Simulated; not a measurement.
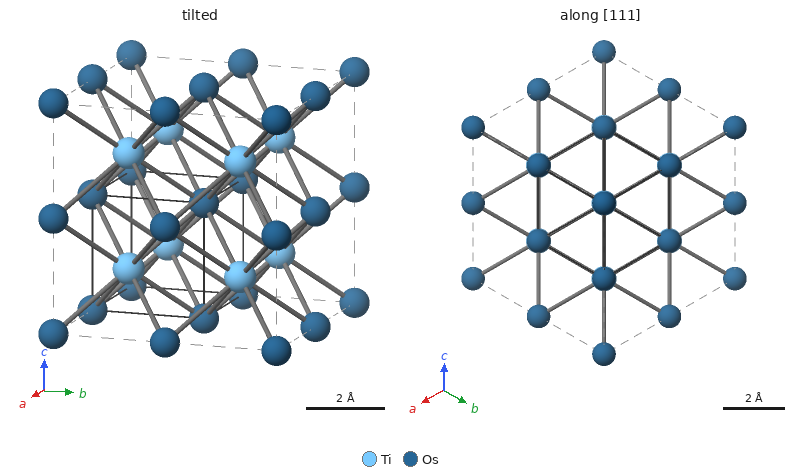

Crystal structure, ball-and-stick style, seen slightly off an axis and along [111]. The solid frame is a single conventional unit cell within a 2×2×2 block.

The stoichiometry is TiOs. Its lattice is primitive cubic, its space group Pm-3m (No. 221). It belongs to the family called caesium chloride (CsCl, B2) type. The cell holds 2 atoms (1 Ti, 1 Os), Z = 1. Around each Ti lie eight Os in a cubic arrangement at about 2.7 Å. Around each Os lie eight Ti in a cubic arrangement at about 2.7 Å. Some metal-metal contacts may not be counted. The bonds build a three-dimensional framework.

Provenance: a structure based on an entry of the Crystallography Open Database. The cell was then strained or its atoms displaced on purpose. The program was used for an electronic-structure calculation on it.

At this level of theory the cell isn't at rest (compressed, at 8 GPa), so its distances can differ from those at equilibrium, the more so the softer the solid.

The PBE single point behind this (2 atoms in its input) needed 4.4 s of wall time on one thread of Arm Neoverse V1, with a peak memory of 0.34 GiB. The host was shared, and the program was a development build.
